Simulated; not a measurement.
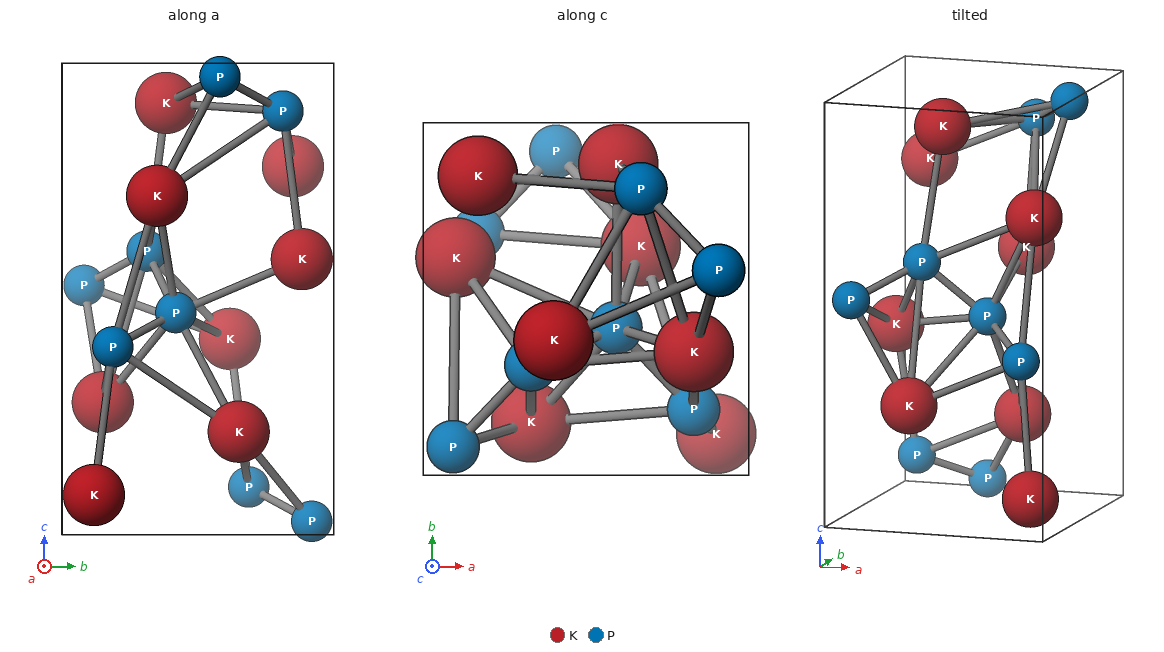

Drawn in the ball-and-stick manner and seen along the a axis, along the c axis and slightly off an axis. The edges of the conventional unit cell are marked. Cell: a = 6.031 Å, b = 6.533 Å, c = 11.337 Å, α = 90.00°, β = 90.00°, γ = 90.00°.

Its composition is KP. The symmetry is that of P2_12_12_1 (No. 19), on a primitive orthorhombic lattice. Cell content: 8 K, 8 P, that is 8 formula units.

The initial geometry was a structure listed in the Materials Project. Earlier steps of the study may have refined or changed the cell and positions. It was run through an electronic-structure code as a DFT input.

The r2SCAN single point behind this (16 atoms in its input) took 7.5 s on one NVIDIA H100 GPU, with 2 threads of AMD EPYC 7R13 (Zen 3). The host was shared with other jobs. The program was a development build.
